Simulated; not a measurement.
Single-point calculation, with input and output: NaCuO2

System: NaCuO2 (C2/m, 4 atoms in the cell).
Method: DFT, PBEsol, plane waves, PAW, no spin polarisation.

The structure derives from an entry of the Crystallography Open Database.

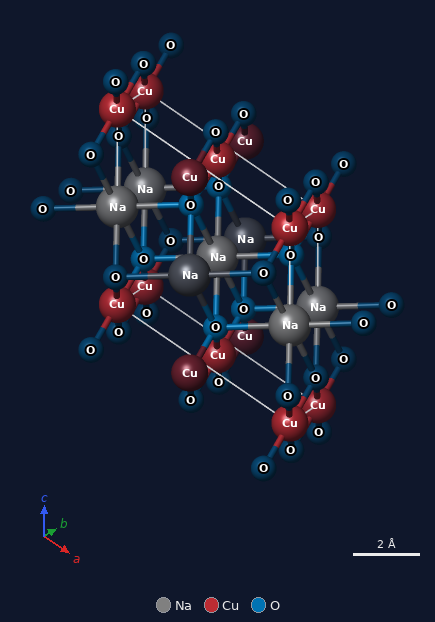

Figure 1. The input geometry (ball-and-stick view of the cell 2 times as large as that of the calculation, set on its symmetry axes, seen slightly off an axis; neighbours outside the cell are drawn fainter).

Summary

- outcome: converged
- space group (tolerance 0.01 Å): C2/m (12)
- electrons treated: 40
- free energy: −9185.2956 eV
- Fermi energy: 7.186 eV
- pressure: −0.71 GPa
- largest force (length of the vector): 0.202 eV/Å
- hardware: 4 threads of Intel Xeon @ 2.50GHz (Skylake/Cascade Lake), 32 GiB of memory available, shared host
- wall time: 0.83 s (CPU time 2.1 s)
- peak memory: 0.34 GiB

Remarks

Settings chosen away from the usual ones: kpoints.mp_grid.grid = [3, 3, 1], scf.occupations.method = "cold", scf.occupations.width = 0.2. These settings are looser than, or depart from, a standard set-up, so the numbers are not reference values for this system. The run has no spin polarisation, so a magnetic state may lie lower.

The input
```yaml
crystal:
  lattice:
    - [3.2112446766, -1.3723344114, -0.041891864]
    - [3.2112446766, 1.3723344114, -0.041891864]
    - [-3.2243855809, 0.0, 5.2382878092]
  atoms:
    - { symbol: Na, position: [0.5, 0.5, 0.5] }
    - { symbol: Cu, position: [0.0, 0.0, 0.0] }
    - { symbol: O, position: [0.6579978841, 0.6579978841, 0.2291926489] }
    - { symbol: O, position: [0.3420021159, 0.3420021159, 0.7708073511] }
basis:
  ecutwfc: 420
  ecutrho_ratio: 4
kpoints:
  mp_grid: { grid: [3, 3, 1] }
hamiltonian:
  xc: pbesol
scf:
  occupations: { method: cold, width: 0.2 }
output:
  forces: true
  stress: true
```

Launched with:
```bash
dft run input.yaml --threads 4 --pin off --max-ram 9216MiB --backend cpu --events-out ev --progress --plain --runs-dir out
```

The program's output
```
Engine: dft, x86_64-unknown-linux-gnu
Pseudopotentials: kind: paw
Pseudopotential: Na, paw, valence charge 9, recommended cutoff 420 eV (normal), Na.paw
Pseudopotential: Cu, paw, valence charge 19, recommended cutoff 420 eV (normal), Cu.paw
Pseudopotential: O, paw, valence charge 6, recommended cutoff 420 eV (normal), O.paw
Functional definition: PBEsol
  exchange = pbesol_x
  correlation = pbesol_c
Crystal: 4 atoms, lattice volume = 45.798 Å³
Basis set: ecut = 420 eV, 891 PW (Γ), exchange–correlation on 48×48×90 points (8 copies of the dense FFT grid, shifted against one another)
Bands: 24, of which v1, the nominal top of the filled ones, is band 20 counted from 1 (19 counted from 0)
Symmetry: 4 space group operations
Space group: C2/m (ITA 12), of the structure as read, at distance tolerance 3.6e-5 Å
k-points: 4 of 9
Non-local potential: Na, projectors of the file, l = 0: 3, l = 1: 2, l = 2: 1
Non-local potential: Cu, projectors of the file, l = 0: 3, l = 1: 2, l = 2: 3, l = 3: 1
Non-local potential: O, projectors of the file, l = 0: 2, l = 1: 2, l = 2: 1
PAW form: soft (Blöchl's): semilocal exchange-correlation on the pseudo side does not see the compensation charge
PAW frozen core: Na, regenerated for the run's functional, and the local potential with it (the file was generated under x = pbe(κ = 0.804, μ = 0.2195149727645171), c = pbe(β = 0.06672455060314922))
PAW frozen core: Cu, regenerated for the run's functional, and the local potential with it (the file was generated under x = pbe(κ = 0.804, μ = 0.2195149727645171), c = pbe(β = 0.06672455060314922))
PAW frozen core: O, regenerated for the run's functional, and the local potential with it (the file was generated under x = pbe(κ = 0.804, μ = 0.2195149727645171), c = pbe(β = 0.06672455060314922))
PAW one-centre angular grid: Na, 110 points (default); XC on 64 Gauss nodes
PAW one-centre angular grid: Cu, 590 points (default); XC on 64 Gauss nodes
PAW one-centre angular grid: O, 110 points (default); XC on 64 Gauss nodes
Initial density: superposition of atomic densities (neutral atoms: chi_scale 0, normalization atom), corrected by the library's trained network
Initial wavefunctions: pseudopotential atomic-orbital guess
Functional: x = pbesol(κ = 0.804, μ = 0.12345679012345678), c = pbesol(β = 0.046)
SCF iter   1: F=—  HF=-9185.311547 eV  |F-HF|=—  |Δ(HF+E_count)|=         —  Δρ=1.69e-2  dr2=8.36e-2  ethr=1.77e-3  ⟨swp⟩=5.0  Hψ=377  notcnv=0
preconditioner: auto → Resta (q_TF=auto, 2.667 Å⁻¹)  ε∞=4.9  [insulator: Δε(μ)=0.894 eV  Ē_g=15.168 eV  σ=0.200 eV  W_gap=1.00  n_scr=18 (ndim 8)  ℏωp=30.1 eV  f_vac=0.083  D(μ)=0.00/eV (n_scr^D=0)  ε∞_Penn≈4.9]
SCF iter   2: F=—  HF=-9185.282979 eV  |F-HF|=—  |Δ(HF+E_count)|=   2.64e-2  S|Δr|=   8.63e-3  Δρ=4.29e-3  dr2=3.35e-3  ethr=2.09e-4  ⟨swp⟩=2.0  Hψ=172  notcnv=0
SCF iter   3: F=—  HF=-9185.280383 eV  |F-HF|=—  |Δ(HF+E_count)|=   7.89e-4  S|Δr|=   6.37e-3  Δρ=2.82e-3  dr2=2.08e-3  ethr=8.38e-6  ⟨swp⟩=2.2  Hψ=147  notcnv=0
SCF iter   4: F=—  HF=-9185.277010 eV  |F-HF|=—  |Δ(HF+E_count)|=   1.48e-4  S|Δr|=   1.27e-2  Δρ=3.35e-3  dr2=3.46e-3  ethr=5.21e-6  ⟨swp⟩=2.0  Hψ=172  notcnv=0
SCF iter   5: F=—  HF=-9185.276796 eV  |F-HF|=—  |Δ(HF+E_count)|=   5.26e-4  S|Δr|=   1.15e-3  Δρ=1.06e-3  dr2=3.59e-4  ethr=5.21e-6  ⟨swp⟩=2.0  Hψ=115  notcnv=0
SCF iter   6: F=—  HF=-9185.276741 eV  |F-HF|=—  |Δ(HF+E_count)|=   3.70e-5  S|Δr|=   6.72e-5  Δρ=2.34e-4  dr2=1.81e-5  ethr=8.97e-7  ⟨swp⟩=2.5  Hψ=121  notcnv=0
SCF iter   7: F=—  HF=-9185.276783 eV  |F-HF|=—  |Δ(HF+E_count)|=   7.72e-6  S|Δr|=   1.24e-4  Δρ=2.94e-5  dr2=3.10e-7  ethr=4.52e-8  ⟨swp⟩=2.5  Hψ=143  notcnv=0
SCF iter   8: F=—  HF=-9185.276783 eV  |F-HF|=—  |Δ(HF+E_count)|=   6.28e-7  S|Δr|=   2.07e-6  Δρ=2.11e-5  dr2=1.58e-7  ethr=2.50e-10  ⟨swp⟩=4.0  Hψ=333  notcnv=0
SCF iter   9: F=-9185.276769 eV  HF=-9185.276769 eV  |F-HF|=7.53e-10  |Δ(HF+E_count)|=   3.60e-7  S|Δr|=   4.75e-5  Δρ=3.47e-6  dr2=4.23e-9  ethr=2.50e-10  ⟨swp⟩=4.0  Hψ=307  notcnv=0
Mixer restart at iter 9: flushing history
SCF iter  10: F=—  HF=-9185.295578 eV  |F-HF|=—  |Δ(HF+E_count)|=         —  Δρ=2.10e-4  dr2=1.49e-5  ethr=1.06e-11  ⟨swp⟩=2.2  Hψ=167  notcnv=0
SCF iter  11: F=—  HF=-9185.295585 eV  |F-HF|=—  |Δ(HF+E_count)|=   7.20e-6  S|Δr|=   4.50e-8  Δρ=4.16e-4  dr2=4.52e-5  ethr=1.06e-11  ⟨swp⟩=4.0  Hψ=294  notcnv=0  recentre
SCF iter  12: F=—  HF=-9185.295576 eV  |F-HF|=—  |Δ(HF+E_count)|=   9.28e-6  S|Δr|=   5.80e-8  Δρ=1.63e-4  dr2=8.99e-6  ethr=1.06e-11  ⟨swp⟩=4.0  Hψ=284  notcnv=0
SCF iter  13: F=—  HF=-9185.295574 eV  |F-HF|=—  |Δ(HF+E_count)|=   1.36e-6  S|Δr|=   1.72e-8  Δρ=2.04e-5  dr2=2.12e-7  ethr=1.06e-11  ⟨swp⟩=3.0  Hψ=231  notcnv=0
SCF iter  14: F=-9185.295574 eV  HF=-9185.295574 eV  |F-HF|=2.21e-8  |Δ(HF+E_count)|=   3.76e-8  S|Δr|=   1.75e-9  Δρ=9.88e-6  dr2=4.40e-8  ethr=1.06e-11  ⟨swp⟩=4.0  Hψ=316  notcnv=0
SCF 1 converged in 14 iterations: F = -9185.295574 eV  dr2 = 4.40e-8
  greatest PAW one-centre occupation: 1.000 electrons in one spin orbital (limit 2), on the Cu atom at site 1 (counted from 0), in its partial waves of l = 0
SCF converged after 14 iterations
Stability not checked: this state was not tested for a lower state beside it, because cold or Methfessel-Paxton smearing, or corrected tetrahedra, fill the levels in a way that the test cannot read (fill_not_monotonic; see scf.lower_state_search)
Free energy (F): -9185.295574 eV
F+E_penalty+E_count: -9185.295575 eV  (lagrangian_ev)
Harris-Foulkes:  -9185.295574 eV  (|F-HF|=2.21e-8)
Internal energy: -9185.295574 eV  (E = F + TS)
E sigma→0 (E₀):  -9185.295574 eV
Fermi energy:    7.186316 eV
Smearing:        width narrowed from 0.2000 eV (input) to 0.1080 eV after iteration 9, whose occupations did not sum to the number of electrons (Fermi level in a gap)
Step filling:    the computed levels leave a gap of 0.8460 eV = 7.8 smearing widths at the electron count; against every level under it full and every level over it empty, smearing changes F+E_penalty+E_count by +3.24e-8 meV and its σ→0 estimate by -1.38e-6 meV
--- Per-component energies (eV) ---
  E_band       = -728.307519
  E_kinetic    = 765.568276
  E_local      = -7282.196107  (includes V_loc(G=0)·N_el)
  E_nonlocal   = 594.097656
  E_hartree    = 3041.579335
  E_xc         = -273.032761
  E_vxc        = -351.875487  (∫ρ·V_xc dr)
  E_paw        = -2172.212495  (= ΣΔE_a)
  E_vpaw       = -537.061172  (= ΣTr[D̂ρ^β])
  E_aug_tail   = 0.004993  (compensation charges beyond the density's cutoff)
  E_ewald      = -3859.435942
  E_core_change = 0.331472  (= ΣΔE_core)
  E_smearing   = 0.000000  (= −TS)
  E_closure    = 0.000000  (closes the sum)
  E_count      = -0.000000  (occupations off the electron count; not in F)
  Σ components = -9185.295574   (vs F -9185.295574, Δ=0.00e0)
--- Forces (eV/Å), atoms counted from 1 ---
  atom   1  Na     0.00000000    -0.00000000     0.00000000
  atom   2  Cu     0.00000000    -0.00000000     0.00000000
  atom   3  O     -0.10057642    -0.00000000    -0.17544978
  atom   4  O      0.10057642     0.00000000     0.17544978
  max |Σ_I F_I| component: 1.39e-17 eV/Å
--- Stress (GPa, compression-positive) ---
        0.715554       0.000000      -0.317212
        0.000000      -1.838960      -0.000000
       -0.317214      -0.000000      -1.004799
  P = ⅓ Tr σ = -0.7094 GPa (-7.094 kbar)
```
